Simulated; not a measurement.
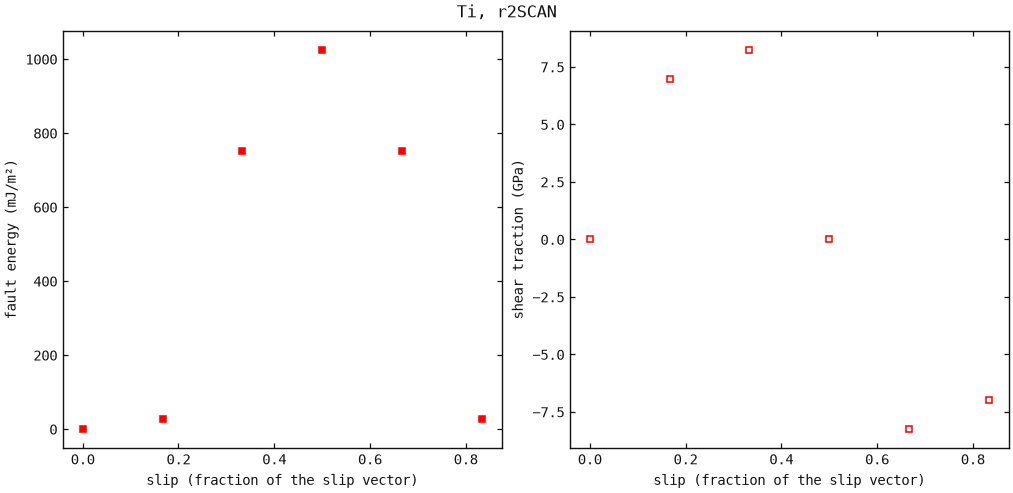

The figure shows the fault energy and shear traction against slip for Ti, space group Im-3m (No. 229).

The given structure:
```
CELL_PARAMETERS angstrom
-1.62589 1.62589 -1.62589
-1.62589 -1.62589 1.62589
0.00000 6.50358 6.50358
ATOMIC_POSITIONS crystal
Ti 0.00000 0.00000 0.87500
Ti 0.50000 0.50000 0.12500
Ti 0.00000 0.00000 0.37500
Ti 0.50000 0.50000 0.62500
```

How it was computed, with an electronic-structure code: rigid slide of a crystal across a plane by tilting cell vector c, one fault a cell, unrelaxed, by plane-wave density functional theory with PAW datasets, free energies less that of the undisturbed cell; scalar-relativistic. Level: r2SCAN, no spin polarisation.

wave cutoff 500 eV; k mesh 22×22×7; occupations Gaussian; smearing width 0.15 eV; k shift (0, 0, 0) (mesh steps); start relaxed; height of the cut 0 (fraction of cell vector c); slip vector (1, -1) (multiples of cell vectors a and b).

The points at slip 0.6667 and 0.8333 follow from computed ones by symmetry.

The point at slip 0.0833 is left out of the plot. What does the calculation give there?

| slip (fraction of the slip vector) | fault energy (mJ/m²) | shear traction (GPa) |
| --- | --- | --- |
| 0.0833 | −77.7 | −1.38 |

Cost: 5 of the runs behind this (r2SCAN single point; inputs of 4 atoms) took 2.2 to 4 min of wall time each (median 3.1 min), on 2 threads of Intel Xeon at 2.5 GHz (Skylake/Cascade Lake). Launch command: `dft run input.yaml --threads 2 --pin off --max-ram 5120MiB --backend cpu --events-out ev --progress --plain --runs-dir out`. The hosts were shared, so the times are rough. The program was a development build.
